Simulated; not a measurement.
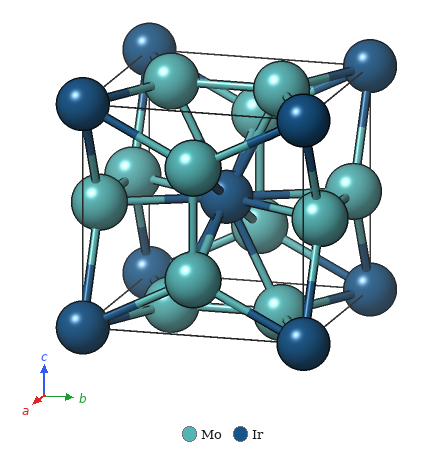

We look at a ball-and-stick model of the crystal slightly off an axis. The wireframe shows the conventional unit cell.

Unit-cell dimensions: a = 4.99 Å, b = 4.99 Å, c = 4.99 Å, α = 90.00°, β = 90.00°, γ = 90.00°.

Read off the composition.

Mo3Ir. The cell holds 6 Mo, 2 Ir, counting shared atoms by their share.

What is the Hermann-Mauguin symbol of the space group?

Pm-3n (No. 223), with Mo on 6c and Ir on 2a.

Does the bonding give isolated units, chains, sheets or a framework?

The bonds build a three-dimensional framework.

Starting structure: a structure listed in the Materials Project. Earlier steps of the study may have refined or changed the cell and positions. It was the input of a calculation with the program.

Time and hardware: the PBE single point behind this (8 atoms in its input) took 94 s (wall time) on one thread of Intel Xeon Platinum 8488C (Sapphire Rapids), with a peak memory of 0.76 GiB. The host was shared, so the time is rough. The program was a development build.
